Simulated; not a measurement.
Consider BN.

Input file:

```
crystal:
  lattice:
    - [1.643821, -4.715535, 0.0]
    - [1.643821, 4.715535, 0.0]
    - [-1.192931, 0.0, 4.181743]
  atoms:
    - { symbol: "N", position: [0.511787, 0.379906, 0.821093] }
    - { symbol: "N", position: [0.379906, 0.511787, 0.321093] }
    - { symbol: "N", position: [0.778339, 0.38574, 0.340783] }
    - { symbol: "N", position: [0.38574, 0.778339, 0.840783] }
    - { symbol: B, position: [0.564202, 0.176999, 0.991821] }
    - { symbol: B, position: [0.176999, 0.564202, 0.491821] }
    - { symbol: B, position: [0.566427, 0.4344, 0.500204] }
    - { symbol: B, position: [0.4344, 0.566427, 0.000204] }
hamiltonian:
  xc: pbe
  pseudopotentials: { kind: paw }
kpoints:
  mp_grid: { grid: [9, 9, 7] }
scf:
  occupations: { method: fermi_dirac, width: 0.05 }
output:
  forces: true
  stress: true
  eigenvalues: true
  write_density: true
  write_potential: true
  elf: true
  volumetric_format: npy
```

Command:

```sh
dft run input.yaml --threads 4 --pin off --max-ram 10240MiB --backend cpu --events-out ev --progress --plain --runs-dir out
```

Below, planes, directions and counts refer to the conventional cell (a = 3.29 Å, b = 9.43 Å, c = 4.35 Å, α = 90.00°, β = 105.92°, γ = 90.00°).

Space group Cc; a structure from a database of computed crystals, not necessarily the ambient phase.

These are results of Kohn-Sham DFT of a periodic cell, PBE, built-in PAW, not measurements.

### Predict the valence pseudo-density and electron localisation function between the atoms.

B–N (1.45 Å): ρ is about 1.8 e/Å³ halfway; the ELF peaks at about 0.95 between the atoms, as expected for a shared but strongly polarised pair.

### Metal or insulator at this level of theory?

It is gapped, with a Kohn–Sham gap of 3.4 eV on the k-point mesh, an upper bound to the gap of this method.

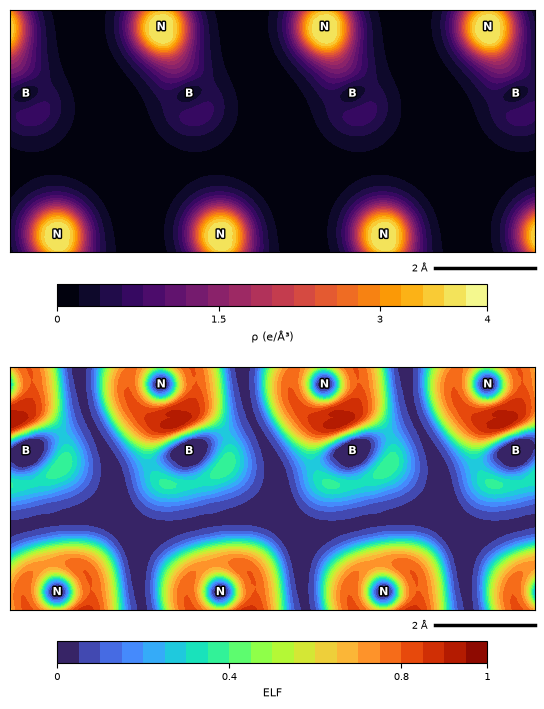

Computed valence pseudo-density and electron localisation function on the (010) plane of the conventional cell, in this order. 

Core electrons are frozen (PAW), and the valence fields are smoothed inside the atomic spheres.

Cost: the PBE single point behind this (8 atoms in its input) took 4.5 s of wall time on 4 threads of AMD EPYC 9R14 (Zen 4), with a peak memory of 0.63 GiB. The host was shared with other jobs. The program was a development build.
